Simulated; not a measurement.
A series of calculations on CdCl2

**1. Relaxation**

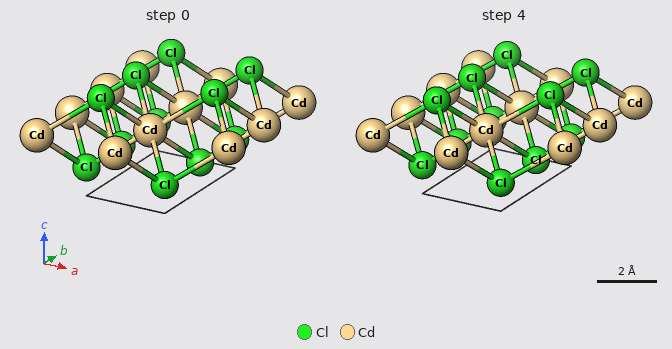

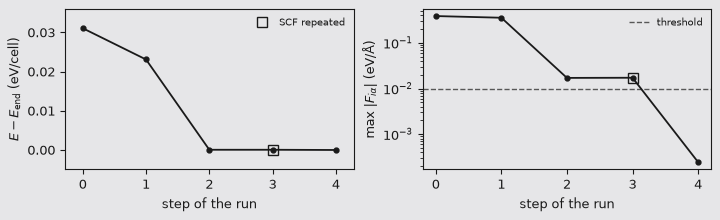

First and last geometry of a relaxation of a slab of composition CdCl$_{2}$, with the history of the run. The picture is a ball-and-stick view of the 1 × 2 repeat of the cell, outlined in the plane, without the vacuum, seen slightly off an axis.

Case: biaxial strain +0.040, atoms relaxed.

Level of theory: DFT PBE+D3(BJ), scalar-relativistic, plane waves, PAW.

Input
```yaml
crystal:
  lattice:
    - [4.0023413391, 0.0, 0.0]
    - [-2.0011706696, 3.4661292742, 0.0]
    - [0.0, 0.0, 31.7569059371]
  atoms:
    - { symbol: Cl, position: [0.0, 0.0, 0.4541718561] }
    - { symbol: Cd, position: [0.6666666667, 0.3333333333, 0.5] }
    - { symbol: Cl, position: [0.3333333333, 0.6666666667, 0.5458281439] }
  periodic: [true, true, false]
basis:
  ecutwfc: 420
kpoints:
  mp_grid: { grid: [9, 9, 1] }
  band_path:
    path:
      - [0, 0, 0]
      - [0.5, 0, 0]
      - [0.333333333333, 0.333333333333, 0]
      - [0, 0, 0]
    npoints: 8
hamiltonian:
  xc: pbe
  dispersion: d3bj
scf:
  occupations: { method: gaussian, width: 0.02 }
output:
  forces: true
  stress: true
  eigenvalues: true
relax:
  adjacent_minimum: "off"
  f_tol: 0.01
  max_steps: 40
```

Q: Read the history and describe the run.

A: It converged. Over 3 accepted moves (4 points after the start) the energy falls by 31.1 meV per cell of the calculation. The largest force component goes from 0.39 to 0.00024 eV/Å. 1 step only repeated the SCF at the same geometry. The largest moves relative to the layer's centre, 0.079 Å, are those of Cl1 and Cl3. Cl1 goes along the normal (+c). Cd stays in place. The cell stays as it was. Among the contacts that change: Cd2–Cl3 2.731 → 2.690 Å. The run took about 70 core-seconds on a shared host.

**2. Relaxation**

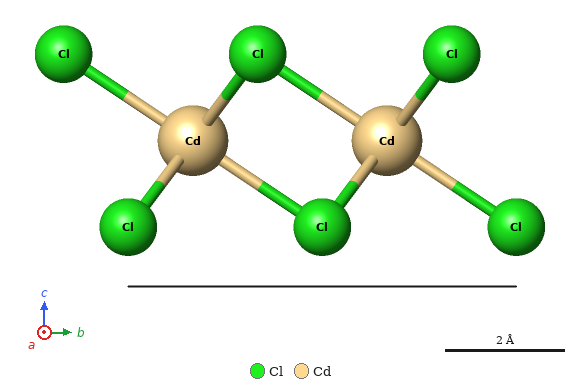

A slab of composition CdCl₂, before the relaxation. The picture is a ball-and-stick view of the 2 × 2 repeat of the cell, outlined in the plane, without the vacuum, seen along the a axis.

Case: biaxial strain -0.020, atoms relaxed.

Method: DFT PBE+D3(BJ), scalar-relativistic, plane waves, PAW.

Input file:
```yaml
crystal:
  lattice:
    - [3.771437031, 0.0, 0.0]
    - [-1.8857185155, 3.2661602776, 0.0]
    - [0.0, 0.0, 31.7569059371]
  atoms:
    - { symbol: Cl, position: [0.0, 0.0, 0.4541718561] }
    - { symbol: Cd, position: [0.6666666667, 0.3333333333, 0.5] }
    - { symbol: Cl, position: [0.3333333333, 0.6666666667, 0.5458281439] }
  periodic: [true, true, false]
basis:
  ecutwfc: 420
kpoints:
  mp_grid: { grid: [9, 9, 1] }
  band_path:
    path:
      - [0, 0, 0]
      - [0.5, 0, 0]
      - [0.333333333333, 0.333333333333, 0]
      - [0, 0, 0]
    npoints: 8
hamiltonian:
  xc: pbe
  dispersion: d3bj
scf:
  occupations: { method: gaussian, width: 0.02 }
output:
  forces: true
  stress: true
  eigenvalues: true
relax:
  adjacent_minimum: "off"
  f_tol: 0.01
  max_steps: 40
```

### What does the optimiser find from here?

Over 2 accepted moves (3 points after the start) the energy falls by 10.0 meV per cell of the calculation. Largest force component: 0.25 eV/Å at the start, 0.0061 eV/Å at the end. 1 step only repeated the SCF at the same geometry. The largest moves relative to the layer's centre, 0.039 Å, are those of Cl1 and Cl3. Cl3 goes along the normal (+c). Cd stays in place. The cell stays as it was. Near-neighbour distances that change, for instance: Cd2–Cl3 2.619 → 2.641 Å.

**3. A change**

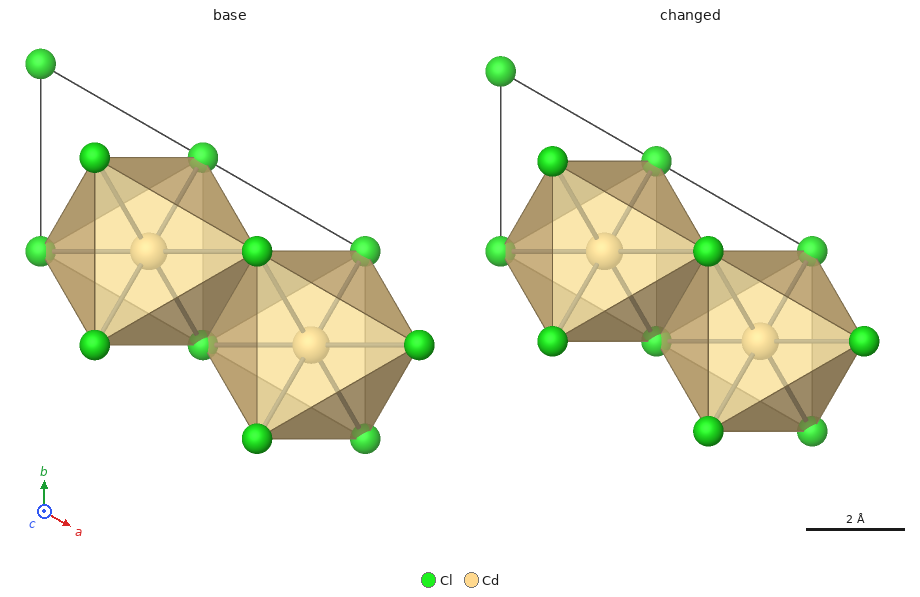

Left: a slab of composition CdCl₂ (cut from the R-3m phase). Right: the same structure after one change, at the same scale. Style: polyhedral. Shown: the 2 × 1 repeat of the cell, outlined in the plane, without the vacuum, along the c axis.

The calculation used DFT PBE+D3(BJ), scalar-relativistic, plane waves, PAW. Settings: plane-wave cutoff 420 eV; k-point mesh 9 × 9 × 1; occupations gaussian; smearing width 0.02 eV; no spin polarisation.

Which change leads from the left to the right?

The sheet is strained in its plane (biaxially) by −4.0 %. The atoms are relaxed.

What does the change do?

The energy rises by 18.0 meV per atom. In the plane the drawn cell goes a 7.697 → 7.389 Å (−4.0 %), b 3.848 → 3.694 Å (−4.0 %). The largest moves relative to the cell and the layer's centre, 0.080 Å, are those of Cl atoms. Cd stays in place. Near-neighbour distances before and after: Cd–Cl 2.656 → 2.628 Å. The space group stays P-3m1 (No. 164).

**4. Series**

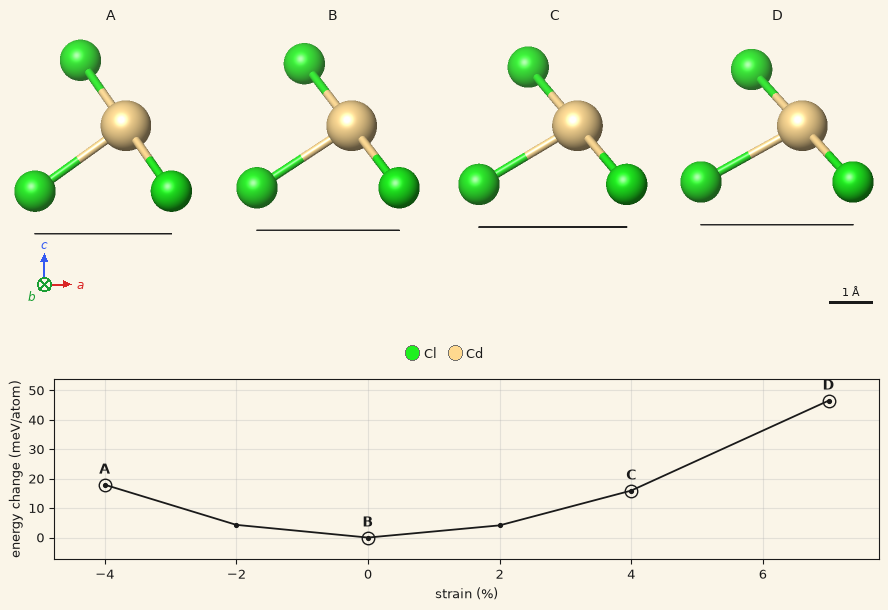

Members of a series of calculations on a slab of composition CdCl2 (cut from the R-3m phase), marked on the first curve. Style: ball-and-stick. Shown: the 1 × 2 repeat of the cell, outlined in the plane, without the vacuum, along the b axis.

Theory: DFT PBE+D3(BJ), scalar-relativistic, plane waves, PAW. Set-up: plane-wave cutoff 420 eV; k-point mesh 9 × 9 × 1; occupations gaussian; smearing width 0.02 eV; no spin polarisation.

### Which kind of strain is it, and how does the structure respond?

A sheet under strain in its plane, biaxially. A (strain −4.0 %): energy change 18.0 meV/atom. B (strain 0.0 %): energy change 0.0 meV/atom. C (strain 4.0 %): energy change 16.0 meV/atom. D (strain 7.0 %): energy change 46.5 meV/atom. The rest compares A with D. In the plane the drawn cell goes a 3.694 → 4.118 Å (+11.5 %), b 7.389 → 8.236 Å (+11.5 %). Some distances before and after: Cd–Cl 2.628 → 2.719 Å.
